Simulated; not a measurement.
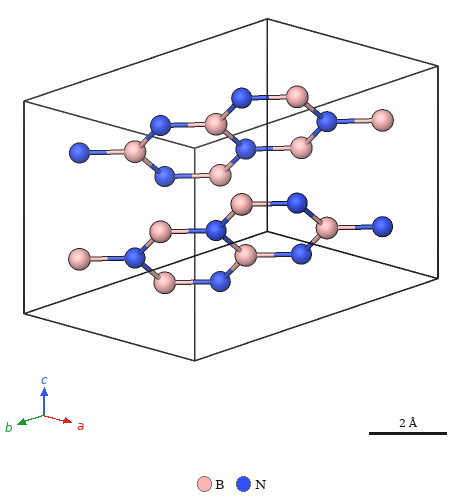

Starting frame of a dynamics run of a 24-atom cell of BN (built on the measured structure type). The picture is a ball-and-stick view of the simulation cell, seen from a free direction. Bonds to atoms that aren't drawn are left out.

All numbers below come from an electronic-structure code, DFT, PBEsol, plane waves, PAW.

Input file:
```yaml
crystal:
  lattice:
    - [5.0011652085, 0.0, 0.0]
    - [-3.7508739063, 6.4967041786, 0.0]
    - [0.0, 0.0, 6.5236361402]
  atoms:
    - { symbol: B, position: [0.1666666667, 0.2222222222, 0.25] }
    - { symbol: B, position: [0.3333333333, 0.1111111111, 0.75] }
    - { symbol: "N", position: [0.1666666667, 0.2222222222, 0.75] }
    - { symbol: "N", position: [0.3333333333, 0.1111111111, 0.25] }
    - { symbol: B, position: [0.1666666667, 0.5555555556, 0.25] }
    - { symbol: B, position: [0.3333333333, 0.4444444444, 0.75] }
    - { symbol: "N", position: [0.1666666667, 0.5555555556, 0.75] }
    - { symbol: "N", position: [0.3333333333, 0.4444444444, 0.25] }
    - { symbol: B, position: [0.1666666667, 0.8888888889, 0.25] }
    - { symbol: B, position: [0.3333333333, 0.7777777778, 0.75] }
    - { symbol: "N", position: [0.1666666667, 0.8888888889, 0.75] }
    - { symbol: "N", position: [0.3333333333, 0.7777777778, 0.25] }
    - { symbol: B, position: [0.6666666667, 0.2222222222, 0.25] }
    - { symbol: B, position: [0.8333333333, 0.1111111111, 0.75] }
    - { symbol: "N", position: [0.6666666667, 0.2222222222, 0.75] }
    - { symbol: "N", position: [0.8333333333, 0.1111111111, 0.25] }
    - { symbol: B, position: [0.6666666667, 0.5555555556, 0.25] }
    - { symbol: B, position: [0.8333333333, 0.4444444444, 0.75] }
    - { symbol: "N", position: [0.6666666667, 0.5555555556, 0.75] }
    - { symbol: "N", position: [0.8333333333, 0.4444444444, 0.25] }
    - { symbol: B, position: [0.6666666667, 0.8888888889, 0.25] }
    - { symbol: B, position: [0.8333333333, 0.7777777778, 0.75] }
    - { symbol: "N", position: [0.6666666667, 0.8888888889, 0.75] }
    - { symbol: "N", position: [0.8333333333, 0.7777777778, 0.25] }
kpoints:
  mp_grid: { grid: [4, 2, 2] }
hamiltonian:
  xc: pbesol
scf:
  occupations: { method: fermi_dirac, width: 0.069 }
md:
  ensemble: nvt_langevin
  temperature: 800
  timestep: 3.0
  n_steps: 40
  initial_velocities: maxwell_boltzmann
  seed: 2252
```

Launched with:
```bash
dft run input.yaml --threads 4 --pin off --max-ram 3686MiB --backend cpu --events-out ev --progress --plain --runs-dir out
```

> What does the trajectory do?

The mean temperature in the second half is 692 K (standard deviation 93 K). The potential energy still changes at the end, so equilibrium isn't shown. The potential energy in the second half lies on average 94.1 meV per atom above the first frame. In the second half of the run the atoms are, in the root-mean-square, this far from where they began (common drift taken out): N 0.18 Å, B 0.16 Å. That is small against the typical shortest distance between atoms in the first frame, about 1.4 Å: the atoms vibrate about their sites and the arrangement holds.

Along the run (each row but the first and the last is the mean over the interval that it begins):

```tsv
time (fs)	potential energy (meV/atom)	T (K)
0.0	0.0	767
15.0	58.8	457
30.0	78.3	451
45.0	87.3	598
60.0	100.0	649
75.0	104.9	698
90.0	87.3	768
105.0	85.0	657
120.0	89.3	660
```

The paths of the atoms, magnified 2 times:

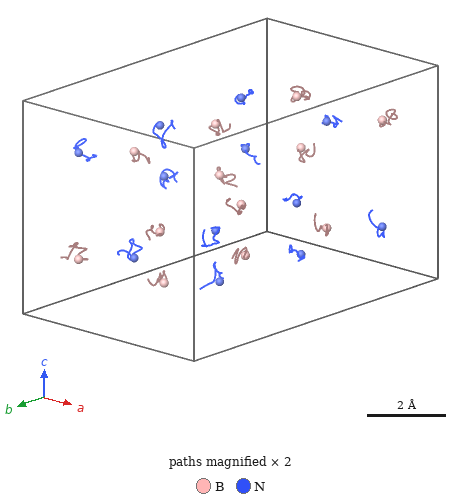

The run took 3.6 min on 4 threads of Arm Neoverse N1, on a shared host, peak memory 0.69 GiB.
